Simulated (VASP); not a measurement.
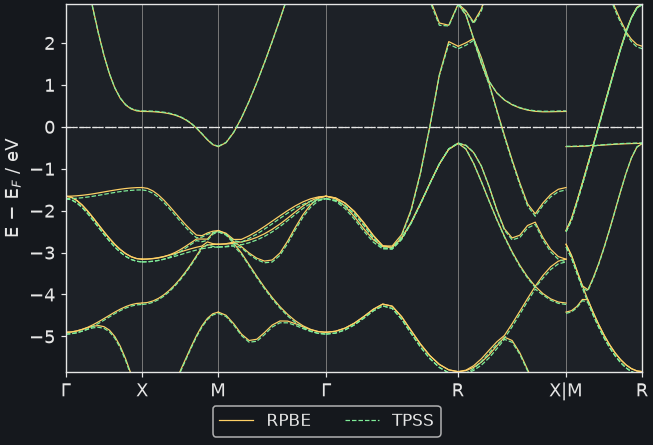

Band structures of CsCl-type RhAl, space group Pm-3m, 2 atoms in the cell (cubic a = 2.977 Å), by two methods on the same cell. Each is counted from its own Fermi level.

### How do the methods compare?

Both give a metal. Levels within 1 eV of the Fermi level differ by 0.01 eV on average and by 0.04 eV at most (between R and X).

Settings. RPBE: VASP PAW PBE potentials, release 64 (Rh_pv, Al), no spin polarisation, no spin-orbit coupling, 9×9×9 k mesh, 520 eV cutoff, Fermi-Dirac smearing of 0.05 eV (VASP 6.6.1). TPSS: VASP PAW PBE potentials, release 64 (Rh_pv, Al), no spin polarisation, no spin-orbit coupling, 9×9×9 k mesh, 520 eV cutoff, Fermi-Dirac smearing of 0.05 eV (VASP 6.6.1).

The cell is at 2 GPa in TPSS and 9 GPa in RPBE. The PAW data sets were made with another functional. The cell comes from a database of computed structures, and whether it is the stable form of this composition wasn't checked.

Wall times with 2 atoms in the input: RPBE band structure, 16 s; TPSS band structure, 66 s. They ran on one MPI rank of AMD EPYC 9R45 (Zen 5). Launch command: `mpirun -np 1 vasp_std > vasp.out`. This isn't a like-for-like benchmark. The hosts were shared, so the times are rough.
